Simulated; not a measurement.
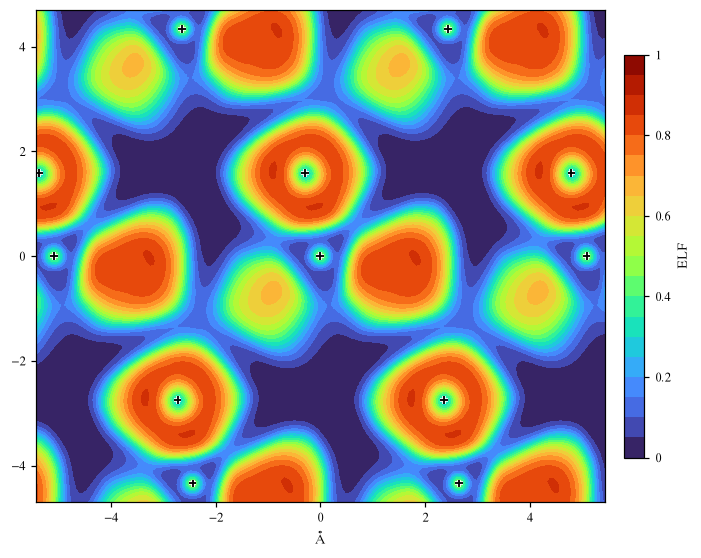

The electron localisation function on a plane through atoms (crosses mark nuclei in the plane).

Computed with DFT PBEsol, scalar-relativistic, plane waves, PAW.

Candidates:
A. SiO2, a = 7.05 Å, b = 7.05 Å, c = 7.34 Å, α = 90.00°, β = 90.00°, γ = 90.00°. Space group I-42d; a structure from a database of computed crystals, not necessarily the ambient phase.
B. Si7BiO16 (cell with a defect), a = 7.05 Å, b = 7.05 Å, c = 7.34 Å, α = 90.00°, β = 90.00°, γ = 90.00°. Spin-polarised.
C. Hf7ScO16 (cell with a defect), a = 6.69 Å, b = 7.26 Å, c = 7.26 Å, α = 90.91°, β = 116.23°, γ = 116.23°. Spin-polarised.

### Which system is this?

Candidate A: SiO2 on the (111) plane of the calculation cell, which holds Si and O. Si–O (1.62 Å): the ELF peaks at about 0.85 between the atoms; a short, strongly polar bond.

Wall-clock times with 24 atoms in the input: PBEsol single point, 0.94 s; PBEsol relaxation (2 runs), 13 to 60 s each. They ran on 8 threads of Arm Neoverse V2. This isn't a like-for-like benchmark. The hosts were shared with other jobs. The program was a development build.
